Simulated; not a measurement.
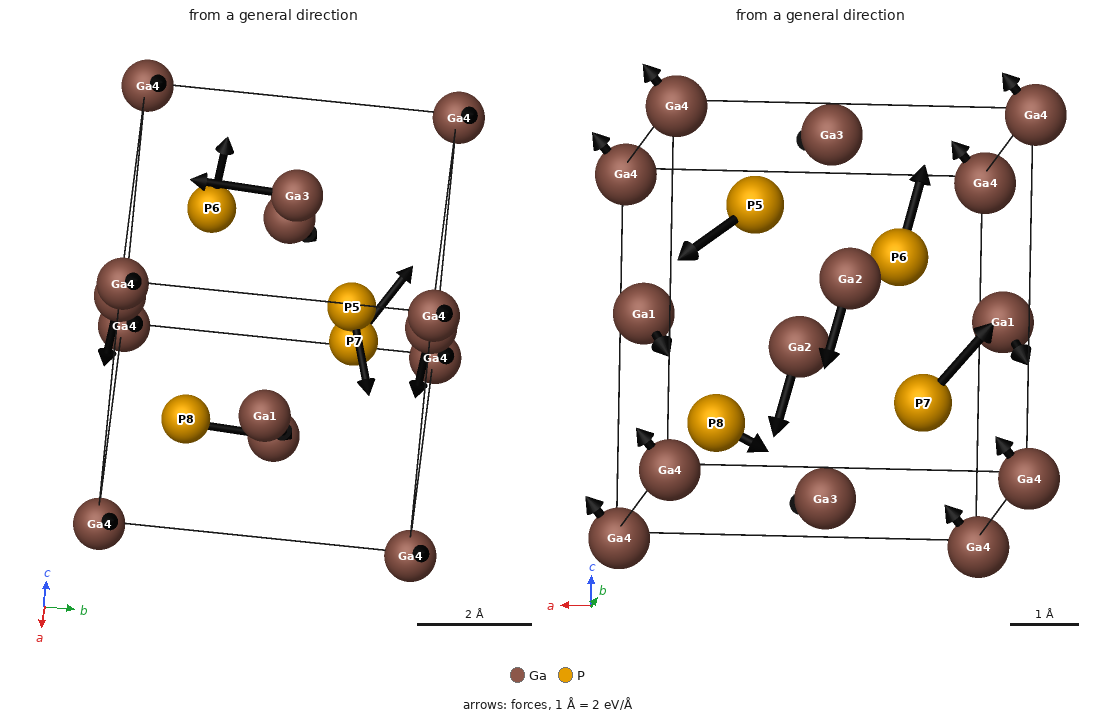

The image is a spheres-only drawing of a crystal, viewed from two general directions. The simulation cell is drawn as a box. The arrows are the computed forces on the atoms.

System: GaP. Calculation details: unnamed code, DFT r2SCAN, scalar-relativistic, plane waves, PAW; a basis cut at 500 eV, k-point mesh 6×6×6, Gaussian smearing of 0.05 eV, no spin polarisation.

Do the forces show a relaxed structure?

Answer. No. The atoms still feel forces of up to about 3 eV/Å, far above a usual threshold of 0.01 to 0.03 eV/Å.

The structure comes from a structure as deposited in the Crystallography Open Database. The cell was then strained or its atoms displaced on purpose. It was the input of a calculation with the program.

Timing: the r2SCAN single point behind this (8 atoms in its input) took 51 s on 2 threads of virtual AMD Turin (Zen 5), with a peak memory of 1.2 GiB. The host was shared with other jobs. The program was a development build.
